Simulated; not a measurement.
**Run report: MgTe, band-structure calculation**

MgTe (P6₃/mmc, 4 atoms in the cell), computed with DFT, r2SCAN, plane waves, PAW, no spin polarisation.

The structure derives from a Materials Project entry. The geometry comes from this level: r2SCAN (a point of a series of strains). It belongs to a series of runs on one base structure; here: hydrostatic strain -4.7%.

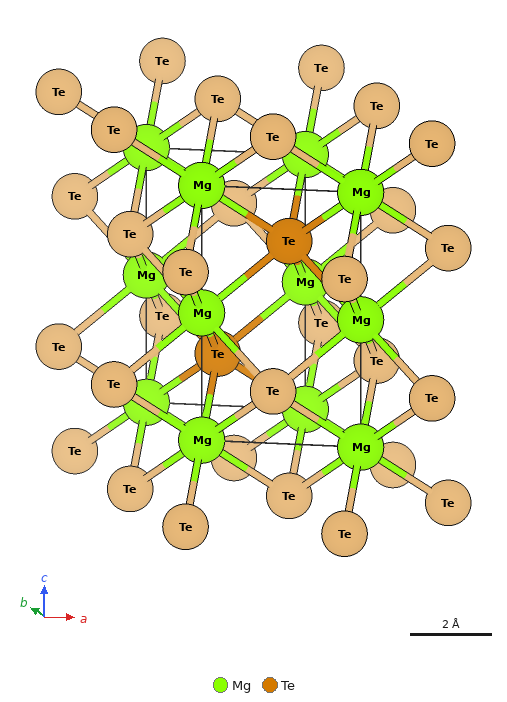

The structure as given in the input (ball-and-stick view of the cell of the calculation, seen slightly off an axis; neighbours outside the cell are drawn fainter). Near neighbours in the crystal (not all of them lie inside the picture): Mg has 6 Te at 2.83 Å; Te has 6 Mg at 2.83 Å.

### The input
```yaml
crystal:
  lattice:
    - [4.0119797767, 0.0, 0.0]
    - [-2.0059898884, 3.4744764061, 0.0]
    - [0.0, 0.0, 6.5377613122]
  atoms:
    - { symbol: Mg, position: [0.0, 0.0, 0.5] }
    - { symbol: Mg, position: [0.0, 0.0, 0.0] }
    - { symbol: Te, position: [0.3333333333, 0.6666666667, 0.25] }
    - { symbol: Te, position: [0.6666666667, 0.3333333333, 0.75] }
kpoints:
  mp_grid: { grid: [12, 12, 4] }
  band_path:
    path:
      - [0.0, 0.0, 0.0]
      - [0.5, 0.0, 0.0]
      - [0.3333333333, 0.3333333333, 0.0]
      - [0.0, 0.0, 0.5]
      - [0.5, 0.0, 0.5]
      - [0.3333333333, 0.3333333333, 0.5]
    npoints: 1
hamiltonian:
  xc: r2scan
scf:
  occupations: { method: fixed }
  n_extra_bands: 5
output:
  forces: true
  stress: true
  eigenvalues: true
  write_density: true
  write_potential: true
  elf: true
  volumetric_format: npy
```

Command:
```bash
dft run input.yaml --threads 4 --pin off --max-ram 3686MiB --backend cpu --events-out ev --progress --plain --runs-dir out
```

### Output
```
scf.n_extra_bands = 5 over 26 filled bands (N_el = 52.0): the run solves 31 bands
Engine: dft, aarch64-unknown-linux-gnu
Pseudopotentials: kind: paw
Pseudopotential: Mg, paw, valence charge 10, recommended cutoff 500 eV (meta_gga), Mg.paw
Pseudopotential: Te, paw, valence charge 16, recommended cutoff 500 eV (meta_gga), Te.paw
Functional definition: r2SCAN
  parameter k0 = 0.174
  parameter k1 = 0.065
  parameter a1 = 4.9479
  exchange = r2scan_x(k0 = k0, k1 = k1, a1 = a1)
  correlation = r2scan_c
Crystal: 4 atoms, lattice volume = 91.133 Å³
Basis set: ecut = 500 eV, 2297 PW (Γ), exchange–correlation on 120×120×192 points (64 copies of the dense FFT grid, shifted against one another)
Bands: 31, of which v1, the nominal top of the filled ones, is band 26 counted from 1 (25 counted from 0)
Symmetry: 24 space group operations
Space group: P63/mmc (ITA 194), of the structure as read, at distance tolerance 4.5e-5 Å
k-points: 57 of 576
Non-local potential: Mg, projectors of the file, l = 0: 3, l = 1: 2, l = 2: 1
Non-local potential: Te, projectors of the file, l = 0: 2, l = 1: 2, l = 2: 2, l = 3: 2
PAW form: soft (Blöchl's): semilocal exchange-correlation on the pseudo side does not see the compensation charge
PAW frozen core: Mg, regenerated for the run's functional (the file was generated under x = pbe(κ = 0.804, μ = 0.2195149727645171), c = pbe(β = 0.06672455060314922))
PAW frozen core: Te, regenerated for the run's functional (the file was generated under x = pbe(κ = 0.804, μ = 0.2195149727645171), c = pbe(β = 0.06672455060314922))
PAW one-centre angular grid: Mg, 302 points (default); XC on 224 Gauss nodes
PAW one-centre angular grid: Te, 590 points (default); XC on 160 Gauss nodes
Initial density: superposition of atomic densities (neutral atoms: chi_scale 0, normalization atom), corrected by the library's trained network
Initial wavefunctions: pseudopotential atomic-orbital guess
Functional: x = r2scan, c = r2scan; τ floored in thin density (d = 2e-4 eV/Å³)
SCF iter   1: F=—  HF=-17845.980573 eV  |F-HF|=—  |Δ(HF+E_count)|=         —  Δρ=5.67e-3  dr2=1.26e-2  dr2_τ=6.02e-3  ethr=1.77e-3  ⟨swp⟩=4.9  Hψ=6781  notcnv=0  defer=166
preconditioner: auto → Resta (q_TF=auto, 2.485 Å⁻¹)  ε∞=3.5  [insulator: Δε(μ)=1.262 eV  Ē_g=9.764 eV  n_scr=22 (ndim 8)  ℏωp=15.6 eV  f_vac=0.000  ε∞_Penn≈3.5]
SCF iter   2: F=—  HF=-17846.088556 eV  |F-HF|=—  |Δ(HF+E_count)|=   1.08e-1  Δρ=2.96e-3  dr2=8.13e-3  dr2_τ=9.65e-5  ethr=2.43e-5  ⟨swp⟩=3.1  Hψ=3943  notcnv=0  defer=170
SCF iter   3: F=—  HF=-17846.090283 eV  |F-HF|=—  |Δ(HF+E_count)|=   1.73e-3  Δρ=9.59e-4  dr2=1.02e-3  dr2_τ=2.66e-5  ethr=1.56e-5  ⟨swp⟩=2.1  Hψ=2284  notcnv=0  defer=170
SCF iter   4: F=—  HF=-17846.090430 eV  |F-HF|=—  |Δ(HF+E_count)|=   1.46e-4  Δρ=1.71e-4  dr2=2.53e-5  dr2_τ=5.04e-7  ethr=1.97e-6  ⟨swp⟩=2.0  Hψ=2306  notcnv=0  defer=170
SCF iter   5: F=—  HF=-17846.090437 eV  |F-HF|=—  |Δ(HF+E_count)|=   7.78e-6  Δρ=4.15e-5  dr2=2.17e-6  dr2_τ=3.21e-8  ethr=4.87e-8  ⟨swp⟩=2.3  Hψ=3069  notcnv=0  defer=101
SCF iter   6: F=—  HF=-17846.090437 eV  |F-HF|=—  |Δ(HF+E_count)|=   2.29e-7  Δρ=1.09e-5  dr2=1.01e-7  dr2_τ=1.41e-9  ethr=4.18e-9  ⟨swp⟩=2.0  Hψ=2854  notcnv=0  defer=107
SCF iter   7: F=-17846.090437 eV  HF=-17846.090437 eV  |F-HF|=6.67e-9  |Δ(HF+E_count)|=   7.88e-8  Δρ=2.92e-6  dr2=1.14e-8  dr2_τ=1.01e-10  ethr=1.92e-10  ⟨swp⟩=15.3  Hψ=14948  notcnv=0
SCF 1 converged in 7 iterations: F = -17846.090437 eV  dr2 = 1.14e-8
  greatest PAW one-centre occupation: 1.000 electrons in one spin orbital (limit 2), on the Mg atom at site 1 (counted from 0), in its partial waves of l = 0
NSCF: frozen V_eff on 6 k-points
SCF converged after 7 iterations
Free energy (F): -17846.090437 eV
Harris-Foulkes:  -17846.090437 eV  (|F-HF|=6.67e-9)
Internal energy: -17846.090437 eV  (E = F + TS)
E sigma→0 (E₀):  -17846.090437 eV
Fermi energy:    9.542243 eV
--- Per-component energies (eV) ---
  E_band       = -1161.963723
  E_kinetic    = 520.648238
  E_local      = -5240.616182  (includes V_loc(G=0)·N_el)
  E_nonlocal   = -427.887374
  E_hartree    = 2574.228482
  E_xc         = -289.670499
  E_vxc        = -308.350892  (∫ρ·V_xc dr)
  E_paw        = -9967.125289  (= ΣΔE_a)
  E_vpaw       = -872.729398  (= ΣTr[D̂ρ^β])
  E_aug_tail   = -0.000083  (compensation charges beyond the density's cutoff)
  E_vtau       = 18.511111  (kinetic-family band-sum trace: ∫τ·v_τ [+ j·A + Jᵃ·Aᵃ] dr)
  E_ewald      = -5016.185024
  E_core_change = 0.517295  (= ΣΔE_core)
  E_smearing   = -0.000000  (= −TS)
  E_closure    = 0.000000  (closes the sum)
  Σ components = -17846.090437   (vs F -17846.090437, Δ=0.00e0)
--- Forces (eV/Å), atoms counted from 1 ---
  atom   1  Mg     0.00000000    -0.00000000     0.00000000
  atom   2  Mg    -0.00000000     0.00000000    -0.00000000
  atom   3  Te    -0.00000000     0.00000000     0.00000000
  atom   4  Te     0.00000000    -0.00000000     0.00000000
  max |Σ_I F_I| component: 5.78e-19 eV/Å
--- Stress (GPa, compression-positive) ---
        9.641785       0.000000       0.000000
        0.000000       9.641785       0.000000
        0.000000       0.000000      10.000077
  P = ⅓ Tr σ = 9.7612 GPa (97.612 kbar)
--- Band table (eV; the first three rows and the last of 57) ---
  k-point 0: bands = ["-69.3735", "-69.3729", "-34.4807", "-34.4775", "-34.4775", "-34.4762", "-34.4762", "-34.4672", "-27.2400", "-27.2400", "-27.2355", "-27.2355", "-27.2316", "-27.2316", "-27.2313", "-27.2313", "-27.2245", "-27.2228", "-3.2750", "-1.6950", "3.7089", "8.7404", "8.7404", "9.3697", "9.3697", "9.5422", "13.2494", "13.2823", "15.0031", "15.5214", "15.5214"]
  k-point 1: bands = ["-69.3734", "-69.3730", "-34.4787", "-34.4773", "-34.4773", "-34.4764", "-34.4764", "-34.4692", "-27.2394", "-27.2394", "-27.2363", "-27.2363", "-27.2314", "-27.2314", "-27.2313", "-27.2313", "-27.2243", "-27.2231", "-3.1052", "-2.0223", "4.4180", "8.2379", "8.8337", "8.8337", "9.2814", "9.2814", "13.3718", "13.5243", "15.1381", "15.1381", "15.5714"]
  k-point 2: bands = ["-69.3732", "-69.3732", "-34.4768", "-34.4768", "-34.4768", "-34.4768", "-34.4739", "-34.4739", "-27.2379", "-27.2379", "-27.2379", "-27.2379", "-27.2313", "-27.2313", "-27.2313", "-27.2313", "-27.2237", "-27.2237", "-2.6335", "-2.6335", "6.1350", "6.1350", "9.0596", "9.0596", "9.0596", "9.0596", "13.5379", "13.5379", "15.0406", "15.0406", "15.0406"]
  k-point 56: bands = ["-69.3731", "-69.3731", "-34.4780", "-34.4780", "-34.4778", "-34.4778", "-34.4738", "-34.4738", "-27.2391", "-27.2391", "-27.2390", "-27.2390", "-27.2287", "-27.2287", "-27.2283", "-27.2283", "-27.2204", "-27.2204", "-1.2767", "-1.2767", "4.8799", "4.8799", "5.0520", "5.0520", "8.5691", "8.5691", "13.4729", "13.4729", "13.7520", "13.7520", "17.1733"]
```

### File bands.tsv
```
# k_distance	band_0	band_1	band_2	band_3	band_4	band_5	band_6	band_7	band_8	band_9	band_10	band_11	band_12	band_13	band_14	band_15	band_16	band_17	band_18	band_19	band_20	band_21	band_22	band_23	band_24	band_25	band_26	band_27	band_28	band_29	band_30
# fermi_ev = 9.542243
# lock_threshold_ev = 1e-6
# [0, 0, 0] at k_distance = 0.000000
# [0.5, 0, 0] at k_distance = 0.904192
# [0.3333333333, 0.3333333333, 0] at k_distance = 1.426227
# [0, 0, 0.5] at k_distance = 2.575572
# [0.5, 0, 0.5] at k_distance = 3.479763
# [0.3333333333, 0.3333333333, 0.5] at k_distance = 4.001799
# levels_relative_to = fermi_ev
# free_energy_ev = -17846.090437
# largest_residual_norms_ev = 4.003e-4 4.214e-4 4.065e-4 4.440e-4 5.432e-4 5.036e-4 5.262e-4 4.814e-4 3.074e-4 4.925e-4 3.115e-4 5.665e-4 3.076e-4 4.039e-4 4.641e-4 4.903e-4 2.507e-4 4.481e-4 1.802e-3 2.478e-3 2.148e-3 2.268e-3 1.492e-3 2.565e-3 7.717e-4 9.875e-4 1.222e-3 2.009e-3 1.228e-3 1.741e-3 1.519e-3
0.000000	-78.915765	-78.915124	-44.022939	-44.019703	-44.019703	-44.018424	-44.018424	-44.009411	-36.782275	-36.782275	-36.777785	-36.777785	-36.773822	-36.773822	-36.773510	-36.773510	-36.766782	-36.765088	-12.817253	-11.237279	-5.833298	-0.801800	-0.801800	-0.172570	-0.172570	0.000000	3.707116	3.740028	5.460900	5.979164	5.979164
0.904192	-78.915713	-78.915080	-44.022730	-44.021299	-44.020028	-44.019834	-44.018954	-44.009468	-36.783524	-36.782642	-36.779895	-36.778090	-36.774981	-36.773026	-36.768757	-36.768527	-36.763501	-36.762169	-11.240858	-10.780723	-5.458251	-4.381140	-3.615711	-2.361235	-2.310536	-0.809804	2.450738	3.221861	4.002674	4.940515	7.638159
1.426227	-78.915701	-78.915076	-44.022700	-44.020783	-44.020783	-44.019516	-44.019516	-44.009476	-36.784723	-36.781037	-36.781037	-36.777843	-36.771681	-36.770725	-36.770725	-36.770272	-36.762808	-36.762808	-10.841677	-10.841677	-5.424203	-3.504415	-3.504415	-3.471404	-2.763999	-2.763999	1.366656	6.964269	7.022175	7.022175	7.392767
2.575572	-78.915457	-78.915457	-44.019065	-44.019065	-44.019065	-44.019065	-44.016181	-44.016181	-36.780166	-36.780166	-36.780166	-36.780166	-36.773540	-36.773540	-36.773540	-36.773540	-36.765936	-36.765936	-12.175767	-12.175767	-3.407277	-3.407277	-0.482593	-0.482593	-0.482593	-0.482593	3.995638	3.995638	5.498353	5.498353	5.498353
3.479763	-78.915397	-78.915397	-44.020566	-44.020566	-44.019493	-44.019493	-44.016102	-44.016102	-36.782002	-36.782002	-36.780426	-36.780426	-36.773923	-36.773923	-36.768585	-36.768585	-36.762617	-36.762617	-10.997569	-10.997569	-5.513003	-5.513003	-1.866702	-1.866702	-1.723395	-1.723395	2.839186	2.839186	3.783436	3.783436	7.417857
4.001799	-78.915393	-78.915393	-44.020286	-44.020286	-44.020015	-44.020015	-44.016092	-44.016092	-36.781370	-36.781370	-36.781289	-36.781289	-36.770978	-36.770978	-36.770525	-36.770525	-36.762681	-36.762681	-10.818987	-10.818987	-4.662319	-4.662319	-4.490237	-4.490237	-0.973187	-0.973187	3.930614	3.930614	4.209754	4.209754	7.631031
```

### File rho_z.tsv
```
# z_ang	rho[e/angstrom^3]
# format = dft-planar-average/11
# lattice	4.011979777	0.000000000	0.000000000
# lattice	-2.005989888	3.474476406	0.000000000
# lattice	0.000000000	0.000000000	6.537761312
# sites	4
# site	12	0.000000000	0.000000000	3.268880656
# site	12	0.000000000	0.000000000	0.000000000
# site	52	-0.000000000	2.316317604	1.634440328
# site	52	2.005989888	1.158158802	4.903320984
0.000000	1.000799e0
0.136203	8.813931e-1
0.272407	6.092570e-1
0.408610	3.566601e-1
0.544813	2.267935e-1
0.681017	2.046104e-1
0.817220	2.337753e-1
0.953424	3.019076e-1
1.089627	4.340500e-1
1.225830	6.345347e-1
1.362034	8.620660e-1
1.498237	1.044450e0
1.634440	1.114430e0
1.770644	1.044450e0
1.906847	8.620660e-1
2.043050	6.345347e-1
2.179254	4.340500e-1
2.315457	3.019076e-1
2.451660	2.337753e-1
2.587864	2.046104e-1
2.724067	2.267935e-1
2.860271	3.566601e-1
2.996474	6.092570e-1
3.132677	8.813931e-1
3.268881	1.000799e0
3.405084	8.813931e-1
3.541287	6.092570e-1
3.677491	3.566601e-1
3.813694	2.267935e-1
3.949897	2.046104e-1
4.086101	2.337753e-1
4.222304	3.019076e-1
4.358508	4.340500e-1
4.494711	6.345347e-1
4.630914	8.620660e-1
4.767118	1.044450e0
4.903321	1.114430e0
5.039524	1.044450e0
5.175728	8.620660e-1
5.311931	6.345347e-1
5.448134	4.340500e-1
5.584338	3.019076e-1
5.720541	2.337753e-1
5.856745	2.046104e-1
5.992948	2.267935e-1
6.129151	3.566601e-1
6.265355	6.092570e-1
6.401558	8.813931e-1
```

### File v_z.tsv
```
# z_ang	v_es[eV]	v_tot[eV]
# format = dft-planar-average/11
# xc	r2scan
# density_cutoff_ev	2000
# datasets	Mg=:simpson_from_first_knot:soft:shift=0	Te=:simpson_from_first_knot:soft:shift=0
# lattice	4.011979777	0.000000000	0.000000000
# lattice	-2.005989888	3.474476406	0.000000000
# lattice	0.000000000	0.000000000	6.537761312
# sites	4
# site	12	0.000000000	0.000000000	3.268880656
# site	12	0.000000000	0.000000000	0.000000000
# site	52	-0.000000000	2.316317604	1.634440328
# site	52	2.005989888	1.158158802	4.903320984
0.000000	3.163467e0	-5.402958e0
0.136203	3.535725e0	-5.090164e0
0.272407	4.521395e0	-4.319796e0
0.408610	5.765994e0	-3.203349e0
0.544813	6.734035e0	-2.354971e0
0.681017	6.957045e0	-2.375357e0
0.817220	6.657062e0	-3.147784e0
0.953424	6.512632e0	-3.787206e0
1.089627	6.956172e0	-3.807446e0
1.225830	7.981421e0	-3.245820e0
1.362034	9.286553e0	-2.195098e0
1.498237	1.039413e1	-1.267135e0
1.634440	1.082952e1	-8.753821e-1
1.770644	1.039413e1	-1.267135e0
1.906847	9.286553e0	-2.195098e0
2.043050	7.981421e0	-3.245820e0
2.179254	6.956172e0	-3.807446e0
2.315457	6.512632e0	-3.787206e0
2.451660	6.657062e0	-3.147784e0
2.587864	6.957045e0	-2.375357e0
2.724067	6.734035e0	-2.354971e0
2.860271	5.765994e0	-3.203349e0
2.996474	4.521395e0	-4.319796e0
3.132677	3.535725e0	-5.090164e0
3.268881	3.163467e0	-5.402958e0
3.405084	3.535725e0	-5.090164e0
3.541287	4.521395e0	-4.319796e0
3.677491	5.765994e0	-3.203349e0
3.813694	6.734035e0	-2.354971e0
3.949897	6.957045e0	-2.375357e0
4.086101	6.657062e0	-3.147784e0
4.222304	6.512632e0	-3.787206e0
4.358508	6.956172e0	-3.807446e0
4.494711	7.981421e0	-3.245820e0
4.630914	9.286553e0	-2.195098e0
4.767118	1.039413e1	-1.267135e0
4.903321	1.082952e1	-8.753821e-1
5.039524	1.039413e1	-1.267135e0
5.175728	9.286553e0	-2.195098e0
5.311931	7.981421e0	-3.245820e0
5.448134	6.956172e0	-3.807446e0
5.584338	6.512632e0	-3.787206e0
5.720541	6.657062e0	-3.147784e0
5.856745	6.957045e0	-2.375357e0
5.992948	6.734035e0	-2.354971e0
6.129151	5.765994e0	-3.203349e0
6.265355	4.521395e0	-4.319796e0
6.401558	3.535725e0	-5.090164e0
```

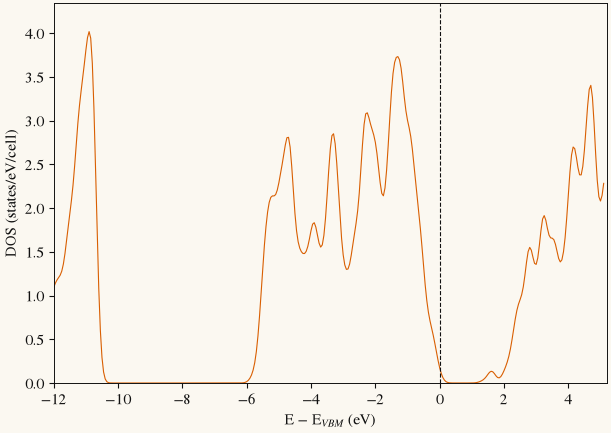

Density of states (the curve is built from the levels of the k mesh with Gaussians 0.3 eV wide, which also blur the band edges), with energies from the valence-band top. There is a gap of 1.37 eV on the k-point mesh. Small ripples come from the finite k-point mesh.

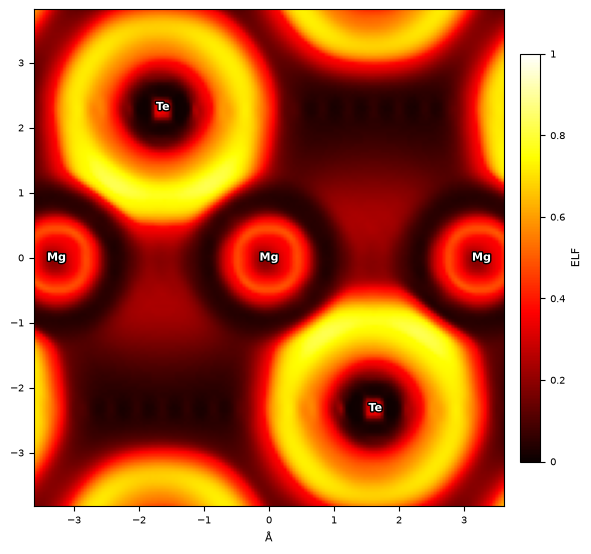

ELF on the (110) plane of the conventional cell. Atoms in the plane: Mg and Te. Mg–Te (2.83 Å): the ELF is about 0.80 at the midpoint. The fields are those of the smooth PAW valence density.

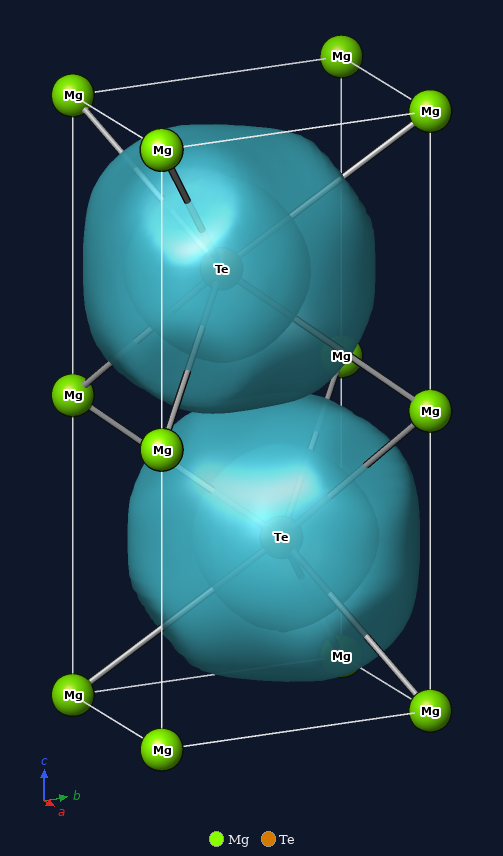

Isosurface of the ELF at 0.55 (cyan), seen slightly off an axis. Only the valence region is drawn (cores and ρ < 0.01 e/Å³ removed). Sticks mark near contacts. The outline is the cell set on symmetry axes. Values along some short contacts: Mg–Te (2.83 Å): the ELF is about 0.80 at the midpoint.

### Results in brief

| quantity | value |
| --- | --- |
| outcome | converged |
| space group (tolerance 0.01 Å) | P6₃/mmc (194) |
| electrons treated | 52 |
| free energy | −17846.0904 eV |
| Fermi energy | 9.542 eV |
| gap on the k-point mesh | 1.37 eV |
| pressure | 9.76 GPa |
| largest force (length of the vector) | under 0.001 eV/Å |
| hardware | 4 threads of Arm Neoverse N1, 16 GiB of memory available, shared host |
| wall time | 12 s (CPU time 48 s) |
| peak memory | 0.64 GiB |

### Notes

Spin-orbit coupling is left out, which matters for Te. The cell is under a pressure of 9.8 GPa at this level, so it is not at its volume of zero pressure.
